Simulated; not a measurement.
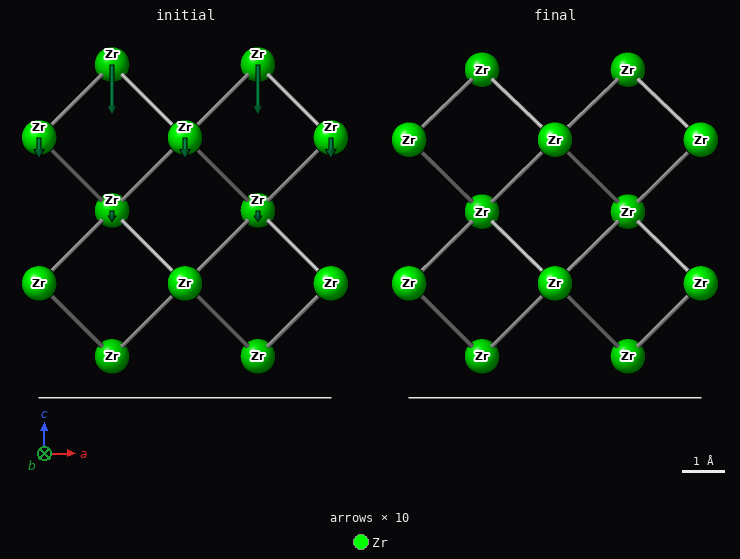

The structure of a slab of composition Zr (cut from the Im-3m phase) before (left) and after (right) a constrained relaxation, at one scale. The green arrows give the displacements, 10 times their true length.

A ball-and-stick model of the 2 × 2 repeat of the cell, outlined in the plane, without the vacuum, seen along the b axis.

Case: clean slab, lower half held. The slab is the (1 0 0) face of Zr. 2 atoms are held fixed.

Method: DFT PBEsol, scalar-relativistic, plane waves, PAW.

The input:
```yaml
crystal:
  lattice:
    - [3.5210548566, 0.0, 0.0]
    - [0.0, 3.5210548566, 0.0]
    - [0.0, 0.0, 24.0421097133]
  atoms:
    - { symbol: Zr, position: [0.5, 0.5, 0.3535463444] }
    - { symbol: Zr, position: [0.0, 0.0, 0.4267731722] }
    - { symbol: Zr, position: [0.5, 0.5, 0.5] }
    - { symbol: Zr, position: [0.0, 0.0, 0.5732268278] }
    - { symbol: Zr, position: [0.5, 0.5, 0.6464536556] }
basis:
  ecutwfc: 420
kpoints:
  mp_grid: { grid: [8, 8, 1] }
hamiltonian:
  xc: pbesol
scf:
  occupations: { method: gaussian, width: 0.1 }
output:
  forces: true
  eigenvalues: true
relax:
  adjacent_minimum: "off"
  f_tol: 0.03
  max_steps: 70
  constraints: [{ sites: [0, 1] }]
efield:
  axis: 3
  dipole_correction: true
```

> Describe what moved and what it gained.

The atom that moves furthest is Zr5 (0.12 Å along the normal (−c)). The cell stays as it was. Near-neighbour distances that change, for instance: Zr3–Zr5 3.521 → 3.427 Å, Zr2–Zr4 3.521 → 3.469 Å, Zr4–Zr5 3.049 → 3.009 Å, Zr1–Zr3 3.521 → 3.492 Å. Bond angles that change, for instance: Zr4–Zr5–Zr4 109.5° → 111.7°. The energy falls by 17.7 meV per cell of the calculation in 2 accepted moves (3 points after the start). Largest force component left free by the constraints: 0.37 eV/Å at the start, 0.012 eV/Å at the end. 1 step only repeated the SCF at the same geometry.

Cost: a run of the PBEsol relaxation behind this (5 atoms in its input) took 56 s of wall time on one thread (processor not recorded). The program was a development build.
